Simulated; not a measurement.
# MnIr (R-3m) in the unnamed code: band structure with HSE06

Aim: the band structure of MnIr with HSE06.

All numbers are computed with the unnamed code; they aren't measurements. Logs are shortened: lines on timing, memory, paths and dates and some standing lists are left out, and cuts for length are marked.

**1. The crystal as given**

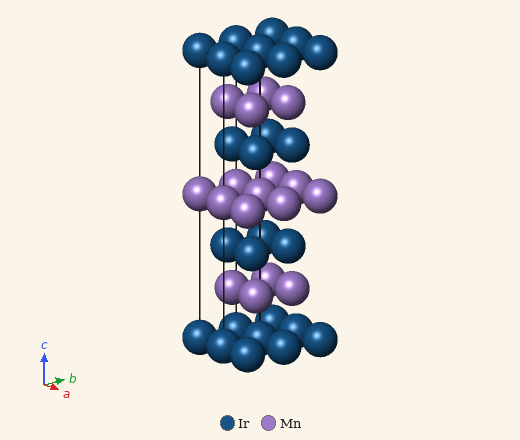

The structure, seen slightly off an axis (iridium blue, manganese light purple).

The cell comes from a database or a generator and needn't be the stable form of this composition.

**2. Band structure, HSE06, collinear spin, ferromagnetic start**

Input file input:

```
crystal:
  lattice:
    - [1.3245967099, 0.764756267, 4.2398614195]
    - [-1.3245967099, 0.764756267, 4.2398614195]
    - [0.0, -1.5295125341, 4.2398614195]
  atoms:
    - { symbol: Ir, position: [0.0, 0.0, 0.0], spin: 0.6 }
    - { symbol: Mn, position: [0.5, 0.5, 0.5], spin: 4.0 }
hamiltonian:
  xc: hse06
  pseudopotentials: { kind: paw }
magnetization:
  spin_polarized: true
kpoints:
  mp_grid: { grid: [6, 6, 6] }
  band_path:
    path:
      - [[0.0, 0.0, 0.0], [0.5, 0.0, 0.0], [0.5, 0.1883562649, -0.1883562649]]
      - [[0.8116437351, 0.5, 0.1883562649], [0.5, 0.5, 0.5], [0.0, 0.0, 0.0], [0.3441781324, 0.0, -0.3441781324]]
      - [[0.6558218676, 0.3441781324, 0.0], [0.5, 0.5, 0.0], [0.6558218676, 0.6558218676, 0.1883562649], [0.5, 0.5, 0.5]]
      - [[0.5, 0.0, 0.0], [0.8116437351, 0.3441781324, 0.3441781324]]
    npoints: 4
scf:
  occupations: { method: fermi_dirac, width: 0.05 }
  n_extra_bands: 6
output:
  forces: true
  stress: true
  eigenvalues: true
  fatbands: false
  write_density: true
  write_potential: true
  elf: true
  volumetric_format: npy
```

Potentials or basis: unnamed-code PAW.

The program printed:

```text
Warning: the band count 22 (scf.n_extra_bands) hosts the net moment |M| = 4.6000 μB (N_el = 32) but caps the reachable moment at 2·n_bands − N_el = 12.0000 μB, below the 23 bands that the automatic rule leaves for it — a moment growing past the seed, or the majority channel's smearing tail, pins there with fewer empty majority states than that count leaves; raise or omit scf.n_extra_bands unless the cap is intended
Warning: output.stress: scf.convergence.dr2_threshold = 1e-7 eV (the SCF's general default) is looser than the 2e-10 eV advised for a printed stress (1e-10 eV for each atom of the cell: 2). What an SCF threshold leaves in a stress goes as its square root, and in the free energy as the threshold itself, and one threshold admits the most on a small cell: of the crystals measured, under no hybrid functional and no lock of the moments, on runs that ended without the residual-converged pass, on stresses that held no estimate of that error, the worst erred by over 100 MPa in a component at 1e-7 eV an atom and by under 5 at 1e-10. Set scf.convergence.dr2_threshold to 2e-10 eV or tighter. The threshold is an SCF's pass mark: one that does not reach it within its budget of iterations ends unconverged, or closes short of it on a stop that the run arms, and scf.convergence.dr2_threshold's page says what that costs each kind of run
Warning: output.stress: scf.exx.energy_threshold = 1e-6 eV is looser than the 2e-8 eV advised for a stress under a hybrid functional (1e-8 eV for each atom of the cell: 2). Every SCF of the exchange loop can meet its threshold on dr2 while the loop round them stops early: no threshold on dr2 bounds what that leaves in the stress. Set scf.exx.energy_threshold to 2e-8 eV or tighter. The threshold is the loop's pass mark: a loop that does not reach it within its budget of cycles ends unconverged, and scf.exx.energy_threshold's page has the law
basis.fft_grid_basis auto: the FFT boxes are laid along the combinations [[1, -1, 0], [0, 1, 0], [0, -1, 1]] of the cell's own vectors, 2.649, 4.507 and 2.649 Å long. The dense box has 18×32×18 points. Along the cell's own vectors, as sized, it would have 32×32×32, 3.16 times as many. Of the 12 symmetry operations that the crystal satisfies within crystal.symmetry.tolerance (time reversal apart; of a slab, those that keep its plane) the dense box along the cell's own vectors carries 12, and the one as laid loses 8 of those. basis.fft_grid_basis: typed keeps the cell's own vectors: state it where this run's energies or levels are differenced outside the engine with another run's, or held beside a run that keeps those vectors. Those combinations have planes normal to reciprocal vector 3, as the cell's own vectors have. Each planar average written beside output.write_density, output.write_potential has a row for each plane of the box: 18. The volumetric files lie along those combinations, not along the cell's own vectors: a cube or XSF file states them, and fields.json those of NumPy files.
scf.n_extra_bands = 6 over 16 filled bands (N_el = 32.0): the run solves 22 bands
GPUs: using 1 of 1 available (devices: 1).
Engine: dft, x86_64-unknown-linux-gnu
Pseudopotentials: kind: paw
Pseudopotential: Ir, paw, valence charge 17, recommended cutoff 420 eV (normal), Ir.paw
Pseudopotential: Mn, paw, valence charge 15, recommended cutoff 420 eV (normal), Mn.paw
Functional definition: HSE06
  parameter a = 0.25
  parameter omega = 0.11/bohr
  exchange = pbe_x - a*pbe_x_sr(omega) + a*exact_x_sr(omega)
  correlation = pbe_c
device memory: the entry about to start is reckoned to put 0.9 GiB on a device that reports 72.8 GiB free (of which the cap on the GPU budget leaves the run 18.0 GiB)
GPU FFT provider: cuFFT
GPU libraries: cuBLAS 13.8.2, cuFFT 12.4.0, cuSOLVER 12.3.4
Crystal: 2 atoms, lattice volume = 25.770 Å³
Basis set: ecut = 420 eV, 525 PW (Γ), FFT grids on a1−a2, a2, −a2+a3, exchange–correlation on 36×64×36 points (8 copies of the dense FFT grid, shifted against one another)
Bands: 22, of which v1, the nominal top of the filled ones, is band 16 counted from 1 (15 counted from 0)
Symmetry: 12 space group operations
Space group: R-3m (ITA 166), of the structure as read, at distance tolerance 3.0e-5 Å
Magnetic group: BNS 166.97 (UNI 1327), of the structure as read, at distance tolerance 3.0e-5 Å
k-points: 32 of 216
Non-local potential: Ir, projectors of the file, l = 0: 3, l = 1: 2, l = 2: 2, l = 3: 1
Non-local potential: Mn, projectors of the file, l = 0: 3, l = 1: 2, l = 2: 3, l = 3: 1
PAW form: soft (Blöchl's): semilocal exchange-correlation on the pseudo side does not see the compensation charge
PAW frozen core: Ir, regenerated for the run's functional, and the local potential with it (the file was generated under x = pbe(κ = 0.804, μ = 0.2195149727645171), c = pbe(β = 0.06672455060314922))
PAW frozen core: Mn, regenerated for the run's functional, and the local potential with it (the file was generated under x = pbe(κ = 0.804, μ = 0.2195149727645171), c = pbe(β = 0.06672455060314922))
PAW one-centre angular grid: Ir, 590 points (default); XC on 64 Gauss nodes
PAW one-centre angular grid: Mn, 590 points (default); XC on 64 Gauss nodes
Initial density: superposition of atomic densities (chi_scale 0.1, normalization cell)
Starting moments: Σ|m| = 4.6 μB on 2 of 2 sites
Initial wavefunctions: pseudopotential atomic-orbital guess
GPU buffer pool allocated for 10368 grid points (all kernels)
GPU transforms: local potential and band sums: pruned to the plane-wave sphere, on 18×32×18
Functional: x = pbe(κ = 0.804, μ = 0.2195149727645171), c = pbe(β = 0.06672455060314922), warm-up for x = pbe(κ = 0.804, μ = 0.2195149727645171) + 0.25 (exact − pbe) at short range (hse, ω = 0.20786987370883472 Å⁻¹), c = pbe(β = 0.06672455060314922); HSE06 as pw.x's `hse` composes it (authors' and Libxc's form: `xc: wpbeh`)
iter 1 solved again at ethr=1.54e-2 eV; its pass at ethr=1.00e-1 eV (dr2=4.92e0 eV) is discarded
SCF iter   1: F=—  HF=-15833.972902 eV  |F-HF|=—  |Δ(HF+E_count)|=         —  Δρ=9.92e-2 (↑7.62e-2 ↓9.92e-2)  dr2=4.92e0  dr2_m=1.27e0  M=2.961 μB ∫|m|=3.014 μB  β_m=0.30  ethr=1.54e-2  ⟨swp⟩=2.1  Hψ=6772  notcnv=0
[... 315 lines left out ...]
Exchange kernel: α = 0.2500, screened, ω = 0.2079 Å⁻¹, Wigner–Seitz truncation, v(0) = 1035.3496 eV·Å³, q-mesh 6×6×6, nearest image of the exchange supercell L = 15.90 Å, pair-density grid 16×30×16, without the augmentation charges, whose exchange is taken in its separable form by FFT convolution over the k-point mesh (the finest that the files' search goes to), smooth part of the exact exchange by density-matrix convolution in up to 2.10 GiB of GPU memory as planned if the GPU has room (build and FFT work areas not counted)
Frozen-core exchange: fock
SCF iter   1: F=—  HF=-15834.883609 eV  |F-HF|=—  |Δ(HF+E_count)|=         —  Δρ=4.82e-6 (↑4.82e-6 ↓4.04e-6)  dr2=7.49e-9  dr2_m=3.73e-9  M=4.397 μB ∫|m|=4.459 μB  β_m=0.30  ethr=4.63e-9  ⟨swp⟩=3.4  Hψ=3242  notcnv=0
preconditioner: auto → none  [metal: Δε(μ)=0.070 eV  Ē_g=10.941 eV  σ=0.050 eV  W_gap=0.31  n_scr=8 (ndim 8)  ℏωp=29.3 eV  f_vac=0.000  D(μ)=1.06/eV (n_scr^D=2)]
SCF iter   2: F=—  HF=-15834.883609 eV  |F-HF|=—  |Δ(HF+E_count)|=   4.95e-9  Δρ=4.56e-6 (↑4.56e-6 ↓1.46e-6)  dr2=5.22e-9  dr2_m=1.82e-9  M=4.397 μB ∫|m|=4.459 μB  β_m=0.36  ethr=1.61e-11  ⟨swp⟩=3.9  Hψ=3377  notcnv=0
SCF iter   3: F=—  HF=-15834.883609 eV  |F-HF|=—  |Δ(HF+E_count)|=   2.01e-9  Δρ=3.02e-6 (↑1.89e-6 ↓3.02e-6)  dr2=4.77e-9  dr2_m=1.05e-9  M=4.397 μB ∫|m|=4.459 μB  β_m=0.40  ethr=9.85e-12  ⟨swp⟩=3.0  Hψ=2726  notcnv=0  defer=1
SCF iter   4: F=-15834.883609 eV  HF=-15834.883609 eV  |F-HF|=7.64e-11  |Δ(HF+E_count)|=   2.42e-9  Δρ=1.96e-6 (↑1.96e-6 ↓7.07e-7)  dr2=8.11e-10  dr2_m=3.63e-10  M=4.397 μB ∫|m|=4.459 μB  ethr=9.85e-12  ⟨swp⟩=2.8  Hψ=2649  notcnv=0  defer=4
SCF 16 converged in 4 iterations: F = -15834.883609 eV  dr2 = 8.11e-10
  Residual-converged pass: ⟨swp⟩=2.7  Hψ=2642  notcnv=0  max |occ|·‖R‖ = 1.5e-6 eV (tolerance 1.6e-6 eV)  dr2=8.09e-10  dr2_m=3.67e-10  dr2_onsite=1.50e-10  max |Δocc| = 1.6e-12
hybrid outer 15: dexx = +1.136e-8 eV, tail = 7.54e-9 eV, Δε = 2.93e-4 eV (about 1.42e-4 eV left of the loop's levels), ΔF = 1.84e-29 eV/Å (tail 8.91e-30)
at 7 of the mixer's solves, all of them in the SCFs whose states led to this one, it left a direction of its history that read negative out of its fit and stepped the other way along it
device memory: the entry about to start is reckoned to put 0.4 GiB on a device that reports 73.8 GiB free (of which the cap on the GPU budget leaves the run 18.0 GiB)
NSCF: frozen V_eff on 40 k-points, pencils in batches of 32, up to order 100
this state was not tested for a lower state beside it, because the functional holds exact exchange (a hybrid, or Hartree-Fock), whose exchange loop this test does not read (fock_operator); the stability check (scf.self_checks: high) cannot read this state: a pseudopotential is PAW: the check reads norm-conserving sets alone
hybrid SCF converged: 15 outer / 126 inner (+36 warm-up), last move |dexx| = 1.14e-8 eV, tail = 7.54e-9 eV
Magnetization: 4.3968 μB (18.1984 up, 13.8016 down)
Absolute magnetization: 4.4605 μB (∫|ρ↑−ρ↓|, with the PAW one-centre terms)
Spin contamination: 0.1621 ħ² per cell (⟨S²⟩ above its minimum at these occupations)
Per-site moments (μB) at R_I (Å): [(0.3482276764541625, 1.0783159340876358), (3.9218703483921695, 1.0783159340876358)]
Free energy (F): -15834.883609 eV
Frozen-core exchange: fock
Harris-Foulkes:  -15834.883609 eV  (|F-HF|=7.64e-11)
Internal energy: -15834.874719 eV  (E = F + TS)
E sigma→0 (E₀):  -15834.879164 eV
Entropy (-TS):   -0.008889 eV (-4.445 meV/atom)
Fermi energy:    22.683465 eV
--- Per-component energies (eV) ---
  E_band       = -328.745423
  E_kinetic    = 931.843441
  E_local      = -2738.695478  (includes V_loc(G=0)·N_el)
  E_nonlocal   = 324.734617
  E_hartree    = 1111.392885
  E_xc         = -305.534657
  E_vxc        = -354.386358  (∫ρ·V_xc dr)
  E_exx        = -123.783354  (= α·E_x^exact, valence–valence)
  E_paw        = -10484.097793  (= ΣΔE_a)
  E_vpaw       = -467.460579  (= ΣTr[D̂ρ^β])
  E_aug_tail   = 0.000037  (compensation charges beyond the density's cutoff)
  E_ewald      = -4548.337208
  E_core_change = -2.397209  (= ΣΔE_core)
  E_smearing   = -0.008889  (= −TS)
  E_closure    = -0.000001  (closes the sum)
  Σ components = -15834.883609   (vs F -15834.883609, Δ=0.00e0)
--- Forces (eV/Å), atoms counted from 1 ---
  atom   1  Ir     0.00000000     0.00000000     0.00000000
  atom   2  Mn     0.00000000     0.00000000     0.00000000
  max |Σ_I F_I| component: 3.37e-29 eV/Å
--- Stress (GPa, compression-positive) ---
       41.672179       0.000000       0.000000
        0.000000      41.672179       0.000000
       -0.000000       0.000000      24.311210
  P = ⅓ Tr σ = 35.8852 GPa (358.852 kbar)
--- Band table (eV; the first three rows and the last of 64) ---
  k-point 0 ↑: bands = ["-74.0462", "-64.3003", "-31.7310", "-31.5143", "-31.5143", "-29.3919", "-29.3392", "-29.3392", "11.0715", "14.2919", "17.6069", "17.6069", "17.9445", "17.9445", "18.0679", "19.8331", "19.8331", "22.0346", "22.8014", "22.8014", "30.9082", "37.9939"]
  k-point 1 ↑: bands = ["-74.0275", "-64.2883", "-31.7044", "-31.5944", "-31.5337", "-29.5780", "-29.3965", "-29.3811", "12.2797", "15.1295", "16.9971", "17.4511", "18.1422", "18.3875", "18.4158", "19.1286", "19.5188", "20.3855", "22.3522", "26.2817", "31.0542", "38.5926"]
  k-point 2 ↑: bands = ["-73.9895", "-64.2643", "-31.7535", "-31.6513", "-31.5725", "-30.0420", "-29.5104", "-29.3580", "14.3734", "15.7978", "16.4228", "17.0131", "17.9358", "18.1454", "18.7673", "19.2361", "21.0291", "21.2305", "22.8665", "28.7938", "31.9515", "33.8667"]
  k-point 31 ↓: bands = ["-73.7483", "-58.9107", "-29.1593", "-28.8988", "-28.8988", "-25.8827", "-25.6498", "-25.6498", "12.7543", "15.8828", "18.2551", "19.2170", "19.2170", "22.0953", "22.0953", "23.8536", "25.2924", "25.2924", "26.9442", "26.9442", "37.9276", "39.5493"]
```

It took 90 s on 1 × NVIDIA H100 80GB HBM3 with 2 threads of AMD EPYC 7R13 (Zen 3), shared host; peak memory 2.4 GiB.

What came out:

- Free energy: -15834.8836 eV
- Pressure: 35.9 GPa
- Band gap on the k mesh: none (metal or under the smearing width)
- Net moment: 4.40 μB per cell
- Absolute moment: 4.46 μB per cell
- Site moments: Ir +0.35; Mn +3.92 μB

Stress tensor (GPa, compression positive):
```
41.67  0.00  0.00
 0.00 41.67  0.00
 0.00  0.00 24.31
```

Levels at the corners of the path, in eV from the Fermi level:
Spin up:
```
point  band 14  band 15  band 16  band 17  band 18  band 19  band 20  band 21  band 22
    Γ    -4.74    -4.62    -2.85    -2.85    -0.65     0.12     0.12     8.22    15.31
    L    -4.14    -3.82    -2.60    -2.17     1.84     1.92     4.90     8.38    10.66
   B1    -4.33    -3.26    -2.96    -1.90    -0.22     4.91     5.89     8.02     8.74
    B    -4.33    -3.26    -2.96    -1.90    -0.22     4.91     5.89     8.02     8.74
    Z    -4.73    -4.10    -4.10    -3.35    -3.35    -0.86    -0.86    13.71    16.13
    Γ    -4.74    -4.62    -2.85    -2.85    -0.65     0.12     0.12     8.22    15.31
    X    -4.29    -3.31    -2.83    -1.96    -0.37     5.08     5.71     8.23     9.70
    Q    -4.29    -3.31    -2.83    -1.96    -0.37     5.08     5.71     8.23     9.70
    F    -2.65    -1.75    -1.13    -0.35     0.49     1.99     2.03     8.15    11.60
   P1    -3.00    -2.66    -1.30    -0.75     1.07     1.85     2.15     7.92    12.47
    Z    -4.73    -4.10    -4.10    -3.35    -3.35    -0.86    -0.86    13.71    16.13
    L    -4.14    -3.82    -2.60    -2.17     1.84     1.92     4.90     8.38    10.66
    P    -3.00    -2.66    -1.30    -0.75     1.07     1.85     2.15     7.92    12.47
```
Spin down:
| point | band 10 | band 11 | band 12 | band 13 | band 14 | band 15 | band 16 | band 17 | band 18 | band 19 |
| --- | --- | --- | --- | --- | --- | --- | --- | --- | --- | --- |
| Γ | -7.23 | -3.62 | -3.62 | -1.26 | -1.26 | -0.20 | 0.98 | 3.46 | 3.46 | 4.95 |
| L | -6.39 | -3.68 | -2.48 | -1.84 | -1.11 | 1.33 | 2.72 | 3.35 | 5.66 | 5.94 |
| B1 | -4.97 | -4.82 | -4.25 | -4.00 | 0.28 | 2.41 | 2.89 | 3.55 | 5.07 | 7.87 |
| B | -4.97 | -4.82 | -4.25 | -4.00 | 0.28 | 2.41 | 2.89 | 3.55 | 5.07 | 7.87 |
| Z | -6.80 | -4.43 | -3.47 | -3.47 | -0.59 | -0.59 | 1.17 | 2.61 | 2.61 | 4.26 |
| Γ | -7.23 | -3.62 | -3.62 | -1.26 | -1.26 | -0.20 | 0.98 | 3.46 | 3.46 | 4.95 |
| X | -4.95 | -4.87 | -4.21 | -4.13 | 0.24 | 2.45 | 2.98 | 3.41 | 4.92 | 7.75 |
| Q | -4.95 | -4.87 | -4.21 | -4.13 | 0.24 | 2.45 | 2.98 | 3.41 | 4.92 | 7.75 |
| F | -7.17 | -4.96 | -2.48 | -0.64 | 1.06 | 2.61 | 2.71 | 4.33 | 5.03 | 5.54 |
| P1 | -7.04 | -4.70 | -2.31 | -0.98 | 0.28 | 2.11 | 2.62 | 4.53 | 4.68 | 5.66 |
| Z | -6.80 | -4.43 | -3.47 | -3.47 | -0.59 | -0.59 | 1.17 | 2.61 | 2.61 | 4.26 |
| L | -6.39 | -3.68 | -2.48 | -1.84 | -1.11 | 1.33 | 2.72 | 3.35 | 5.66 | 5.94 |
| P | -7.04 | -4.70 | -2.31 | -0.98 | 0.28 | 2.11 | 2.62 | 4.53 | 4.68 | 5.66 |

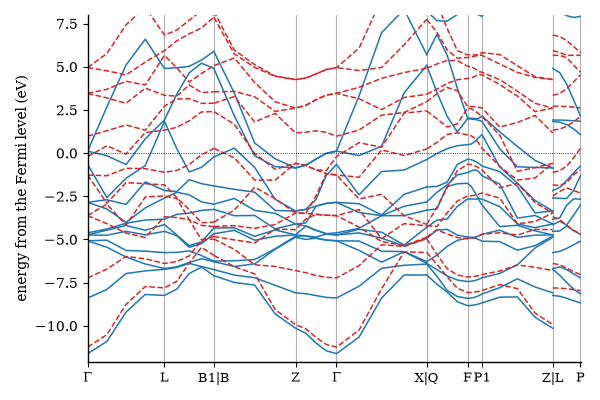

Bands along the path; spin up solid blue, spin down dashed red. Deeper bands lie below the picture.

The maps below are laid out on the conventional cell.

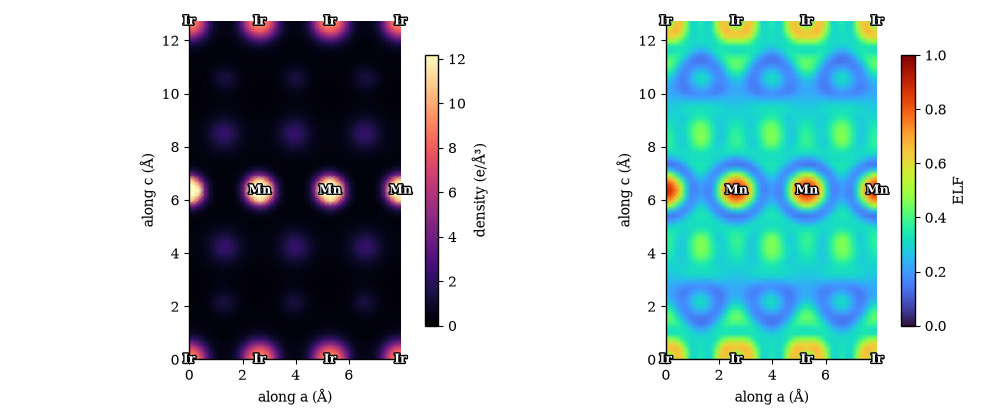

Density (left) and ELF (right) in the ac plane at y = 0.000 (fractional), which holds Ir and Mn. Only atoms in the plane are labelled; the density scale stops at 12.17 e/Å³. Both are smooth PAW fields of the valence electrons: close to the nuclei they are not physical.

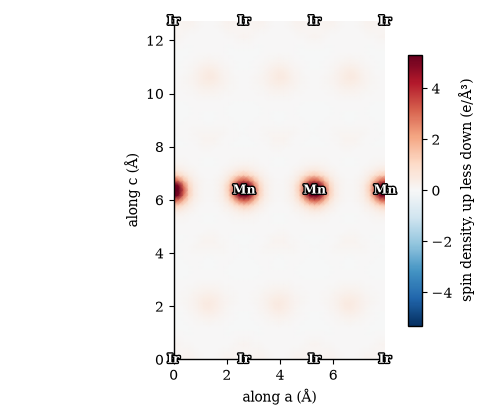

Spin density in the ac plane at y = 0.000 (fractional), which holds Ir and Mn.

Caveat: the k mesh is coarse (spacing up to 0.46 Å⁻¹), so the values aren't converged, least of all with exact exchange; the magnetic or orbital state may not be the lowest; a pressure of tens of GPa on the cell as given is suspect, and the run, the potentials or the cell itself is likely at fault; spin-orbit coupling is left out, which moves the levels of the heavy elements; the PAW data sets come from PBE, with cores solved anew for the run's functional, which leaves a small shift of forces and pressure; the thresholds are loose for stress.
